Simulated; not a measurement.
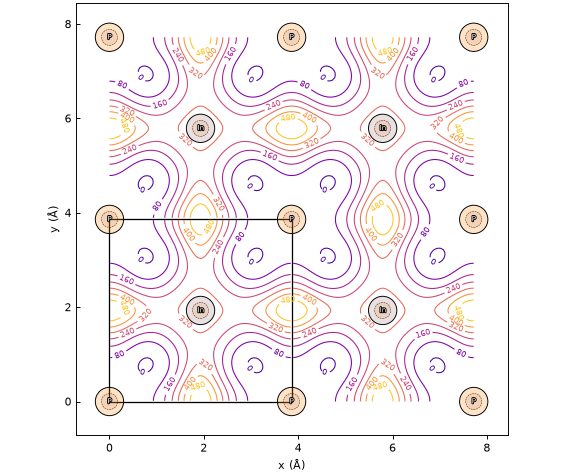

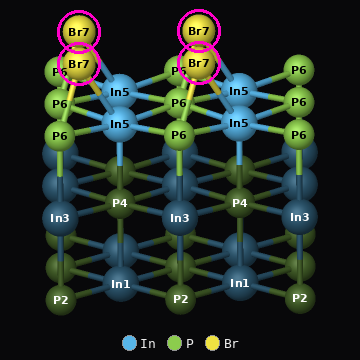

Energy landscape of Br on an InP(100) slab cut from the Fm-3m phase (6 atoms of substrate and one adsorbate in a 1 × 1 cell). One Br atom a 1 × 1 cell is placed over a mesh of places on the rigid (1 0 0) surface, and only its height is relaxed. Places are given modulo a cell vector. The map is drawn in real space over the plane of the surface. Grid: 6 × 6 points. Energies: meV, counted from the lowest grid point. With one adsorbate in each 1 × 1 cell, its nearest image is 3.9 Å away, so neighbouring adsorbates interact. Theory: DFT PBEsol, scalar-relativistic, plane waves, PAW.

Drawn: contour lines labelled in meV, labelled circles for the atoms of the top layer and small ones for the second layer, the outline of one cell of the 2 × 2 shown. Between grid points the surface is interpolated. The second picture is the structure at the lowest point; rings mark the moved atoms.

### What does the map say about the system?

The lowest grid point is at (1/6, 1/6) of the cell vectors [nearest 1 P at 2.41 Å]; the map holds 4 wells of about this depth. The bottom of the well lies between grid points, at about (0.22, 0.22) of the cell vectors, about 7.2 meV lower on the interpolated surface. It is the only kind of minimum in the scanned range. The highest grid point, a fourfold hollow (In–In–P–P), (0/6, 3/6) of the cell vectors, lies 545 meV above the lowest. On the interpolated surface the easiest way out of the lowest well to a well of about the same depth near (1/6, 5/6) of the cell vectors [nearest 1 P at 2.41 Å] passes a barrier of about 43 meV, counted from the interpolated bottom of the well. At the lowest point the adsorbate has 1 P at 2.41 Å as nearest neighbours, at the highest 2 P at 3.00 Å. Its relaxed height above the top atom is 2.24 Å at the lowest and 2.30 Å at the highest point.
